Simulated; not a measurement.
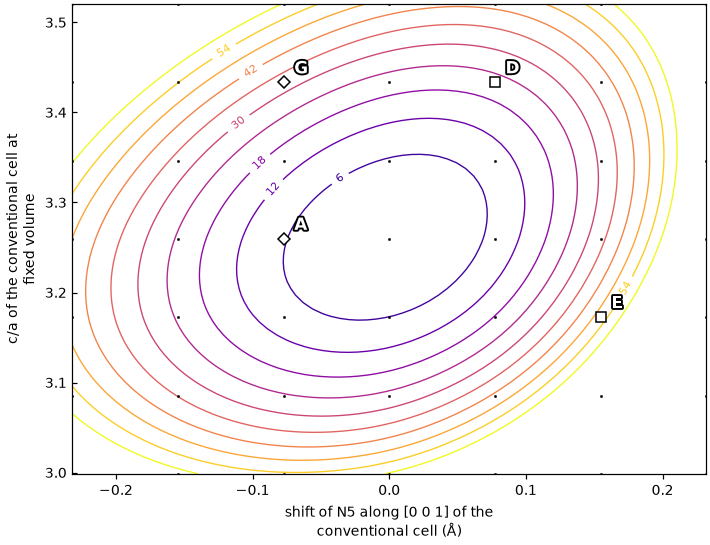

In3GaN4 (P3m1, No. 156; 8 atoms in the cell). The energy is mapped over a free internal coordinate and the cell. First axis: shift of N5 along [0 0 1] of the conventional cell, Cartesian (0 0 1), its symmetry partners moved as symmetry demands (measured in the relaxed cell). Second axis: c/a of the conventional cell at fixed volume. Nothing is relaxed (all other coordinates fixed). Grid: 7 × 7 points. Points are written as (first, second). Energies: meV/atom, counted from the lowest grid point. Computed with DFT PBEsol, scalar-relativistic, plane waves, PAW. Settings: cutoff 520 eV, k-mesh 15×15×4 in the order of the run's cell vectors, gaussian smearing 0.15 eV, no spin polarisation.

Drawn: contour lines labelled in meV/atom (none above 60), dots at the grid points, lettered points. Between grid points the surface is interpolated.

**What kind of point is each of D, E, G: minimum, saddle, maximum or slope?**

D: on a slope; E: on a slope; G: on a slope. (In these two coordinates alone; a stationary point may lie a little off the grid point.)

**Rank the lettered points by energy, lowest first.**

A (6 meV/atom), D (22 meV/atom), G (33 meV/atom), E (51 meV/atom).

PAW datasets: the set soft_1.

Cost: the run behind this (8 atoms in its input) took 29 min (wall time) on 4 threads of Arm Neoverse N1. Launch command: `dft run input.yaml --threads 4 --pin off --max-ram 8192MiB --backend cpu --events-out ev --progress --plain --runs-dir out`. The host was shared with other jobs. The program was a development build.
